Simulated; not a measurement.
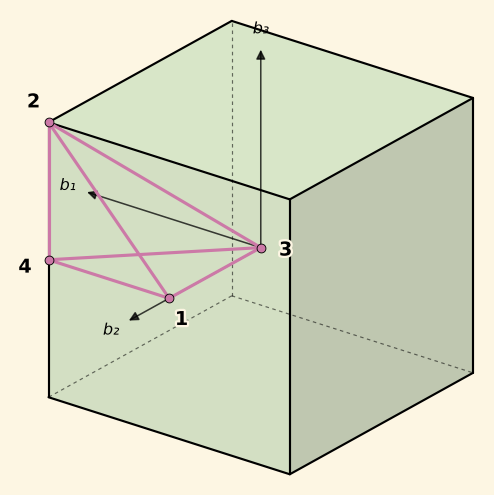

Crystal: Ta3Au, the geometry relaxed (final pressure about 2.4 GPa) with DFT, PAW plane waves, pbe. The first Brillouin zone of a simple cubic lattice (cP; extended symbol cP2) is drawn with its special points numbered. Geometry calculated from the standardised cell; symmetry tolerance 0.002 Å.

a = 5.219 Å, b = 5.219 Å, c = 5.219 Å, α = 90.00°, β = 90.00°, γ = 90.00°.

Labels and path follow the convention of Hinuma et al. (2017), as computed by seekpath; the arrows show the directions of the reciprocal primitive vectors b₁, b₂, b₃, in which coordinates are given.

Q: Give the label and coordinates of each numbered point.

A:
```tsv
no.	label	coordinates
1	X	(0, 1/2, 0)
2	R	(1/2, 1/2, 1/2)
3	Γ	(0, 0, 0)
4	M	(1/2, 1/2, 0)
```

Timing: the run behind this (8 atoms in its input) took 56 s (wall time) on 2 threads of Arm Neoverse V1. The host was shared, and the program was a development build.
